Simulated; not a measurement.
# WS₂: geometry relaxation (part 2 of 2)

WS₂ (3 atoms in the cell); DFT PBEsol, scalar-relativistic, plane waves, PAW, no spin polarisation; cutoff 420 eV, 12×12×12 k-mesh, Gaussian smearing of 0.02 eV. The structure derives from an entry of the Crystallography Open Database.

Geometry of the input (Å; fractional positions):
```
1.5790  0.9116  6.1633
-1.5790  0.9116  6.1633
0.0000  -1.8233  6.1633
W  0.0000  0.0000  0.0000
S  0.7503  0.7503  0.7503
S  0.5810  0.5810  0.5810
```

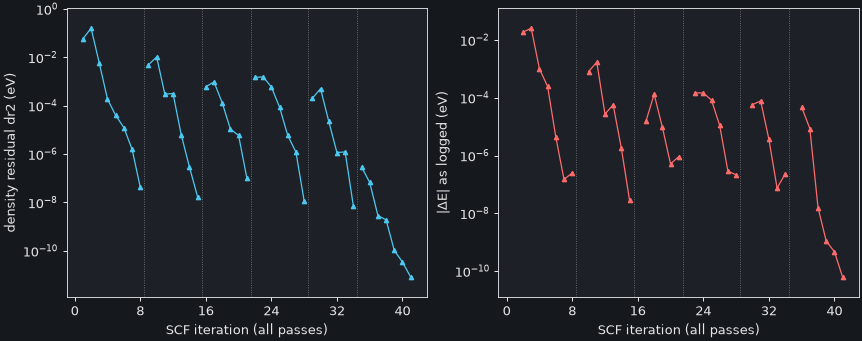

*Convergence of the self-consistent field: density residual dr2 and size of the energy change against the SCF iteration. The dotted lines part the SCF passes of the relaxation: geometry steps, rejected trials and re-solves on a re-selected basis.*

The 6 passes take 6 to 8 iterations each, 41 in all.

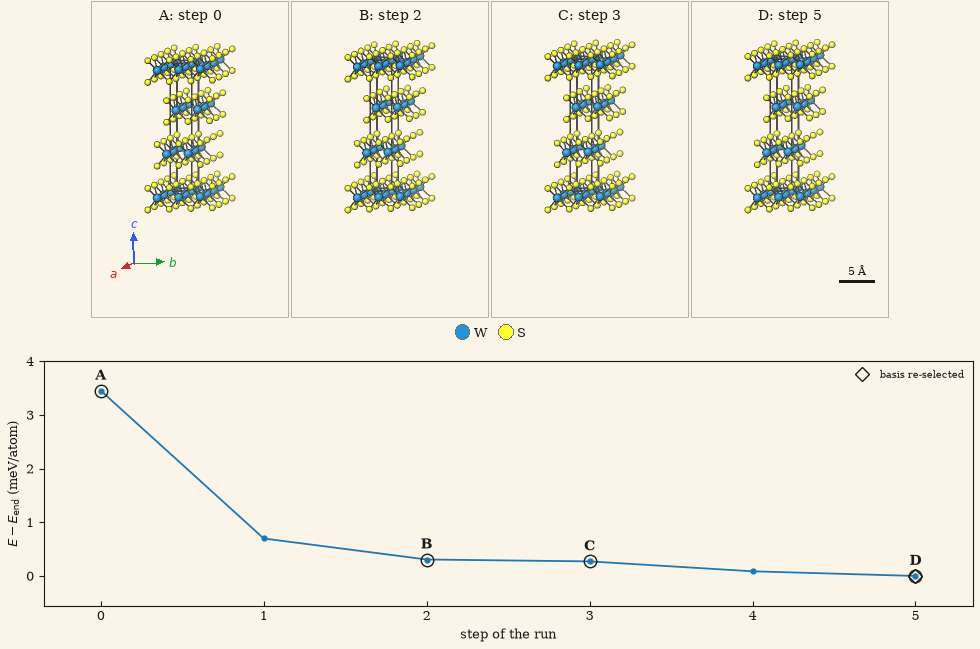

*Frames of the relaxation (ball-and-stick view of the cell 3 times as large as that of the calculation, set on its symmetry axes, repeated 3 × 2 × 1, with bonded neighbours outside it, seen slightly off an axis) above the curves, on which the letters mark them (the first geometry is step 0 here and step 1 in the log).*

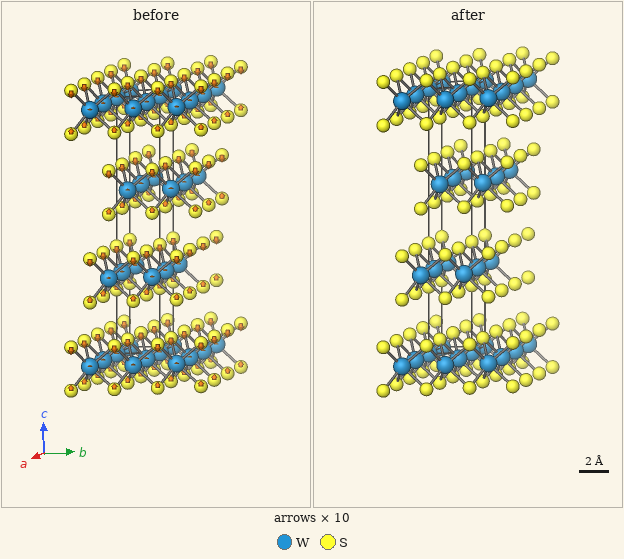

*Before (left) and after (right) the relaxation, at one scale (ball-and-stick view of the cell 3 times as large as that of the calculation, set on its symmetry axes, repeated 3 × 2 × 1, with bonded neighbours outside it, seen slightly off an axis). The orange arrows give the displacements (without the part carried along by the change of the cell), magnified 10 times.*

S3 moves most relative to the cell: 0.057 Å. By element the largest moves are S 0.057 Å, W 0.013 Å. The volume changes by +2.7 %, with a = b 3.158 → 3.148 Å (−0.3 %), c 18.490 → 19.111 Å (+3.4 %). Distances before and after: W1–S3 2.415 → 2.399 Å, W1–S2 2.391 → 2.399 Å. The space group stays R3m (No. 160). After 4 geometry steps the energy has fallen by 3.4 meV per atom. Largest force component: 0.6 eV/Å at the start, 0.00058 eV/Å at the end. The pressure goes from −0.63 to −0.01 GPa. A last SCF at the same geometry on a re-selected plane-wave basis shifts the energy by −0.1 meV per atom. (Atoms are counted from 1 in the order of the input.)

```
basis re-selected at this cell: Δ(F+E_penalty+E_count) = -2.596e-4 eV, ΔP = +0.003 GPa vs the last step (what re-selecting the basis moved, of the pressure what is left beyond the Pulay correction that the steps carried, after the strain that the cell walked since its last selection, with what the two solves' SCF thresholds leave and, on support functions, any second-order correction that the steps lacked; it is no measure of the basis error at this ecutwfc). This SCF's stress stands 2.17e-2 GPa from its target on what of the cell is left free (relax.cell.stress_tol is 5.00e-2 GPa) and its largest allowed force component is 5.78e-4 eV/Å (relax.f_tol is 5.00e-3 eV/Å): within both
SCF converged after 7 iterations
Free energy (F): -12029.076455 eV
Harris-Foulkes:  -12029.076455 eV  (|F-HF|=0.00e0)
Internal energy: -12029.076455 eV  (E = F + TS)
E sigma→0 (E₀):  -12029.076455 eV
Fermi energy:    11.630404 eV
--- Per-component energies (eV) ---
  E_band       = -200.543962
  E_kinetic    = 666.958786
  E_local      = -1904.171519  (includes V_loc(G=0)·N_el)
  E_nonlocal   = 60.337223
  E_hartree    = 764.410111
  E_xc         = -458.762608
  E_vxc        = -415.066611  (∫ρ·V_xc dr)
  E_paw        = -9604.530556  (= ΣΔE_a)
  E_vpaw       = -137.422128  (= ΣTr[D̂ρ^β])
  E_aug_tail   = -0.000066  (compensation charges beyond the density's cutoff)
  E_ewald      = -1553.663516
  E_core_change = 0.345691  (= ΣΔE_core)
  E_smearing   = -0.000000  (= −TS)
  E_closure    = 0.000000  (closes the sum)
  Σ components = -12029.076455   (vs F -12029.076455, Δ=0.00e0)
--- Forces (eV/Å), atoms counted from 1 ---
  atom   1  W      0.00000000    -0.00000000     0.00008080
  atom   2  S     -0.00000000     0.00000000    -0.00057847
  atom   3  S      0.00000000    -0.00000000     0.00049763
  max |Σ_I F_I| component: 3.67e-8 eV/Å
--- Stress (GPa, compression-positive) ---
       -0.021741       0.000000       0.000000
        0.000000      -0.021741       0.000000
        0.000000       0.000000       0.008561
  P = ⅓ Tr σ = -0.0116 GPa (-0.116 kbar)
--- Band table (eV; the first three rows and the last of 189) ---
  k-point 0: bands = ["-63.3180", "-27.6324", "-27.4354", "-27.4354", "-4.4493", "-2.5337", "3.6143", "7.6711", "7.6711", "8.9385", "8.9385", "9.3881", "9.9300", "13.4700", "13.4700", "13.7286", "13.7286"]
  k-point 1: bands = ["-63.3167", "-27.6277", "-27.4615", "-27.4414", "-4.3275", "-2.4958", "3.7625", "7.3642", "7.7913", "8.3910", "8.7477", "9.6316", "9.9758", "13.3285", "13.4198", "13.6133", "13.6995"]
  k-point 2: bands = ["-63.3131", "-27.6147", "-27.5323", "-27.4579", "-3.9799", "-2.3877", "4.1650", "6.6547", "7.5819", "8.1236", "8.3054", "9.5695", "9.9188", "12.7030", "13.3935", "13.5642", "14.1839"]
  k-point 188: bands = ["-63.3180", "-27.6324", "-27.4354", "-27.4354", "-4.3003", "-2.8286", "4.4032", "7.4644", "7.6614", "7.6614", "8.9591", "8.9591", "11.0567", "13.5317", "13.5317", "13.6371", "13.6371"]
--- Relaxed structure (5 steps of the walk, 5 accepted, 1 SCFs on fresh bases) ---
  F+E_penalty+E_count = -12029.07645545 eV   max|allowed force component| = 5.785e-4 eV/Å   (the final SCF, on the basis selected at the relaxed cell)
  cell:  # Å, volume = 54.6591 Å³
    - [1.5738034022589598, 0.908635817945759, 6.370464742230543]
    - [-1.5738034022589598, 0.908635817945759, 6.370464742230543]
    - [1.3829626609271255e-17, -1.817271635891518, 6.370464742230543]
  atoms:
    - { symbol: W, position: [-0.0006715136675212937, -0.000671513667521293, -0.000671513667521293] }
    - { symbol: S, position: [0.7479630313973835, 0.7479630313973835, 0.7479630313973835] }
    - { symbol: S, position: [0.5840084822701378, 0.5840084822701378, 0.5840084822701378] }
```

Trajectory as extended XYZ (Å, eV, eV/Å), 6 frames, from step=1 to step=6:
```
3
Lattice="1.5790 0.9116 6.1633 -1.5790 0.9116 6.1633 0.0000 -1.8233 6.1633" Properties=species:S:1:pos:R:3:forces:R:3 step=1 energy=-12029.06610 pressure_GPa=-0.63
W     0.0000    0.0000    0.0000    0.0000   0.0000  -0.5994
S     0.0000    0.0000   13.8730    0.0000   0.0000   0.2309
S     0.0000    0.0000   10.7427    0.0000   0.0000   0.3687
3
Lattice="1.5701 0.9065 6.2688 -1.5701 0.9065 6.2688 0.0000 -1.8130 6.2688" Properties=species:S:1:pos:R:3:forces:R:3 step=2 energy=-12029.07436 pressure_GPa=0.71
W     0.0000    0.0000   -0.0161    0.0000   0.0000   0.1785
S     0.0000    0.0000   14.0948    0.0000   0.0000  -0.0788
S     0.0000    0.0000   10.9583    0.0000   0.0000  -0.0997
3
Lattice="1.5715 0.9073 6.3205 -1.5715 0.9073 6.3205 0.0000 -1.8146 6.3205" Properties=species:S:1:pos:R:3:forces:R:3 step=3 energy=-12029.07554 pressure_GPa=-0.01
W     0.0000    0.0000   -0.0141    0.0000   0.0000   0.0689
S     0.0000    0.0000   14.2003    0.0000   0.0000  -0.1051
S     0.0000    0.0000   11.0572    0.0000   0.0000   0.0361
3
Lattice="1.5768 0.9104 6.3669 -1.5768 0.9104 6.3669 0.0000 -1.8207 6.3669" Properties=species:S:1:pos:R:3:forces:R:3 step=4 energy=-12029.07564 pressure_GPa=-0.14
W     0.0000    0.0000   -0.0137    0.0000   0.0000   0.0427
S     0.0000    0.0000   14.2834    0.0000   0.0000   0.0263
S     0.0000    0.0000   11.1591    0.0000   0.0000  -0.0690
3
Lattice="1.5738 0.9086 6.3705 -1.5738 0.9086 6.3705 0.0000 -1.8173 6.3705" Properties=species:S:1:pos:R:3:forces:R:3 step=5 energy=-12029.07620 pressure_GPa=-0.01
W     0.0000    0.0000   -0.0128    0.0000   0.0000   0.0001
S     0.0000    0.0000   14.2946    0.0000   0.0000  -0.0005
S     0.0000    0.0000   11.1612    0.0000   0.0000   0.0004
3
Lattice="1.5738 0.9086 6.3705 -1.5738 0.9086 6.3705 0.0000 -1.8173 6.3705" Properties=species:S:1:pos:R:3:forces:R:3 step=6 energy=-12029.07646 pressure_GPa=-0.01
W     0.0000    0.0000   -0.0128    0.0000   0.0000   0.0001
S     0.0000    0.0000   14.2946    0.0000   0.0000  -0.0006
S     0.0000    0.0000   11.1612    0.0000   0.0000   0.0005
```

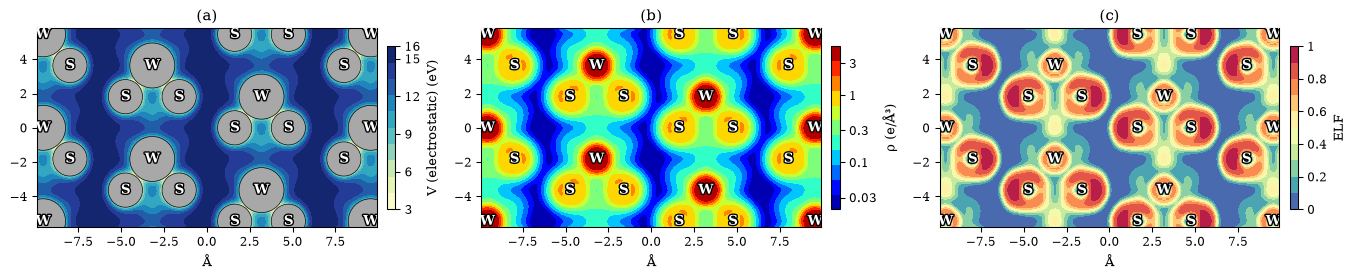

*(a) electrostatic potential energy of an electron; (b) valence electron density; (c) electron localisation function on the (110) plane of the conventional cell. Grey discs, where drawn, cover atomic cores.*

W–S (2.40 Å): ρ is about 0.64 e/Å³ halfway; the ELF is about 0.50 at the midpoint. Away from the nuclei the density in this plane falls to 0.01 e/Å³ at its lowest. The ELF has a maximum of about 0.55 in the space between the atoms. The strong features right at W lie inside the PAW spheres (semicore, d or f shells) and say nothing about bonding. Outside the cores the potential energy rises away from the atoms and is highest about 2.4 Å from the nearest atoms; outside the discs it spans about 13 eV, and its zero is arbitrary. The fields are those of the smooth PAW valence density.

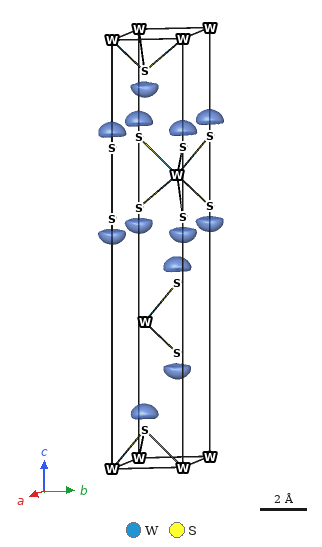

*Isosurface of the electron localisation function at 0.9 (blue), seen slightly off an axis. Core shells and regions of very low density are left out. Sticks mark near contacts. The outline is the cell set on symmetry axes.*

Values along some short contacts: W–S (2.40 Å): the ELF is about 0.50 at the midpoint.

Timing: a run of the PBEsol cell relaxation behind this (3 atoms in its input) took 30 s (wall time) on 4 threads of Arm Neoverse V2, with a peak memory of 0.52 GiB. Launch command: `dft run input.yaml --threads 4 --pin off --max-ram 9216MiB --backend cpu --events-out ev --progress --plain --runs-dir out`. The host was shared with other jobs. The program was a development build.
